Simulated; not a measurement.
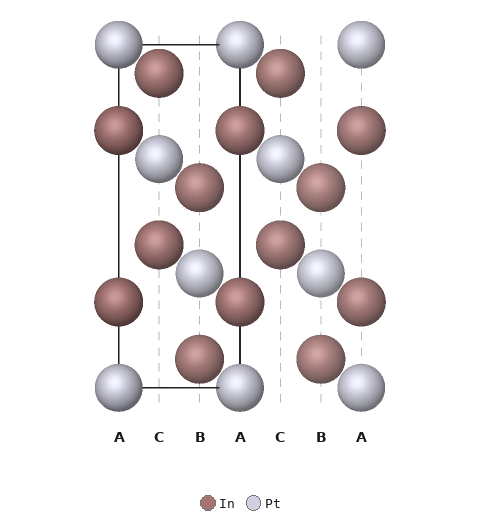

The picture looks along a close-packed row of the hexagonal mesh; [111] points upwards. The dashed lines mark the three columns A (0, 0), B (1/3, 2/3) and C (2/3, 1/3). The box is the hexagonal cell of the face-centred cubic lattice. The sequence starts with the first layer at or above the cell's origin.

The compound is In₂Pt, taken as coordinates from a relaxation at a target pressure of 8 GPa with DFT r2SCAN, scalar-relativistic, plane waves, PAW.

> List the layers of one repeat.

Pt(A) – In(B) – In(A) – Pt(B) – In(C) – In(B) – Pt(C) – In(A) – In(C) (nine layers in 10.86 Å).

Time and hardware: the run behind this (3 atoms in its input) took 76 s of wall time on one thread (processor not recorded). The program was a development build.
